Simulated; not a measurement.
System: fluorite-type HfO₂, space group Fm-3m (No. 225), 3 atoms in the primitive cell.

Space group Fm-3m (No. 225). a = 5.115 Å, b = 5.115 Å, c = 5.115 Å, α = 90.00°, β = 90.00°, γ = 90.00°
```tsv
atom	site	symmetry	x	y	z
Hf	4a	m-3m	0.0000	0.0000	0.0000
O	8c	-43m	0.2500	0.2500	0.7500
```

Level of theory: r2SCAN, Hf d U = 3.5 eV, built-in PAW, no spin polarisation, no spin-orbit coupling, 9×9×9 k mesh, 500 eV cutoff, Fermi-Dirac smearing of 0.05 eV.

What does the calculation give for the electronic structure? The path is Γ–X–W–K–Γ–L–U–W–L–K|U–X.

The bands leave a gap. The gap along this path is 4.86 eV and direct: both edges lie at X. The top valence level at X is a single band, not degenerate (spin aside). The top valence band spans 1.9 eV and the lowest conduction band 1.1 eV. The direct gaps are 5.69 eV at U, 4.86 eV at X and 6.05 eV at W.

Spin-orbit coupling is left out, which matters for Hf. The PAW data sets were made with another functional. The cell is at −3 GPa in this functional. The usual form of HfO2 is monoclinic (baddeleyite).

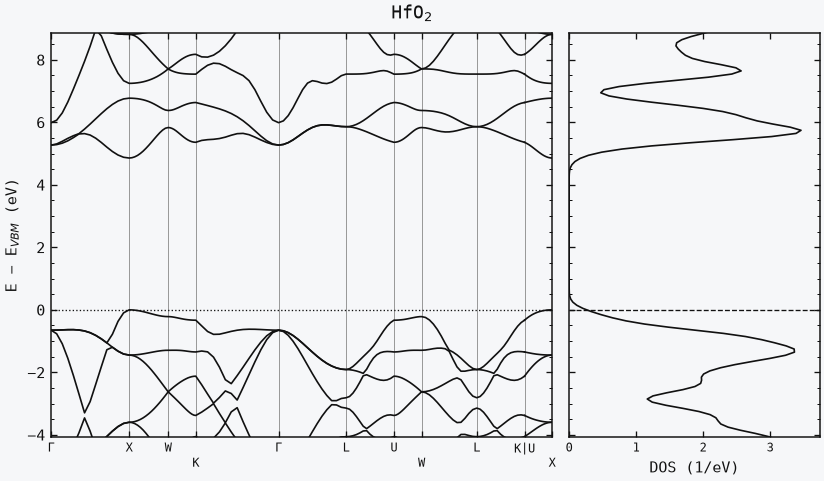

Band structure and density of states. Energies are counted from the top of the valence band. The DOS curve is built from the levels of the k mesh with Gaussians 0.55 eV wide, which also blur the band edges; ripples of that width can come from the mesh.

Timing: the r2SCAN+U band structure behind this (3 atoms in its input) took 7.7 s of wall time on 2 threads of AMD EPYC 7B13 (Zen 3), with a peak memory of 0.52 GiB. The command was `dft run input.yaml --threads 2 --pin off --max-ram 5120MiB --backend cpu --events-out ev --progress --plain --runs-dir out`. The host was shared, so the time is rough. The program was a development build.
